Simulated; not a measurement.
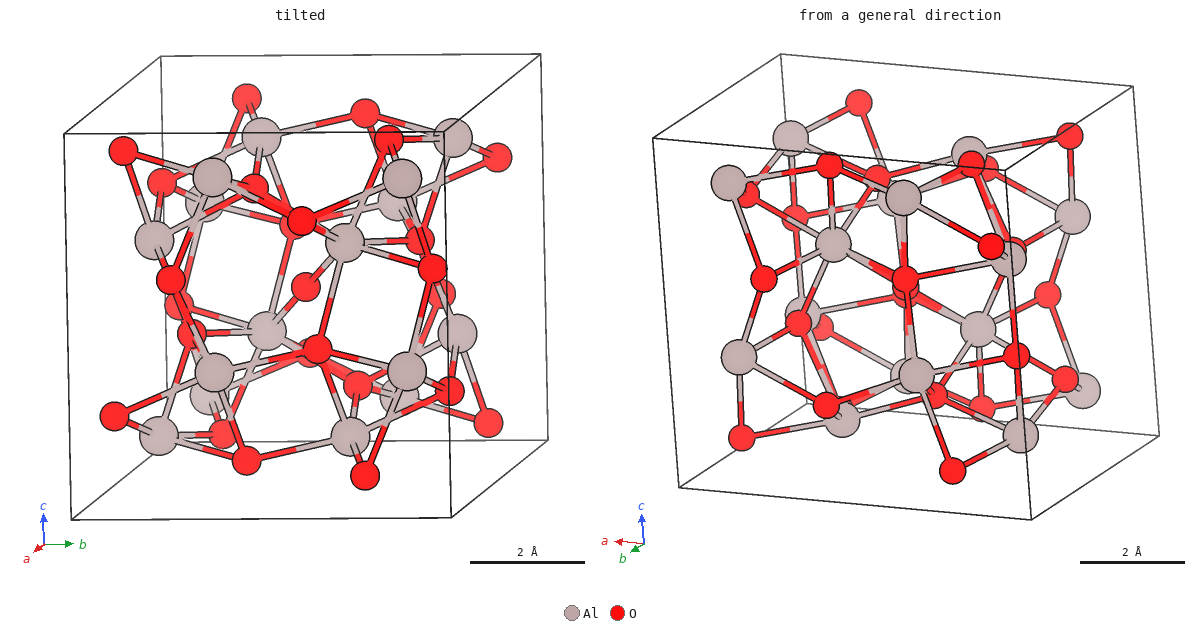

Structure drawing (ball-and-stick), viewed slightly off an axis and from a general direction. The edges of the supercell are marked. The host is Al2O3, in a cell of 40 sites, and the cell is neutral.

Spot the defect.

An interstitial oxygen atom. It is bonded to two Al in a linear arrangement at about 1.9 Å.

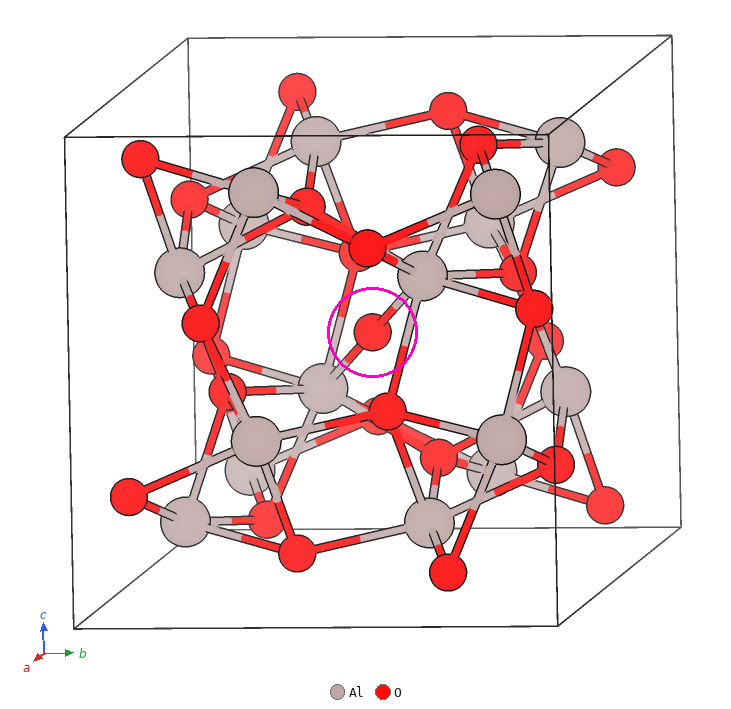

The same cell with a ring at the defect's site.

The atoms were relaxed in the host's cell with DFT PBE, scalar-relativistic, plane waves, PAW.

Run time: the PBE relaxation behind this (41 atoms in its input) needed 38 s of wall time on 8 threads of Arm Neoverse V2, with a peak memory of 1.2 GiB. The machine was shared, and the program was a development build.
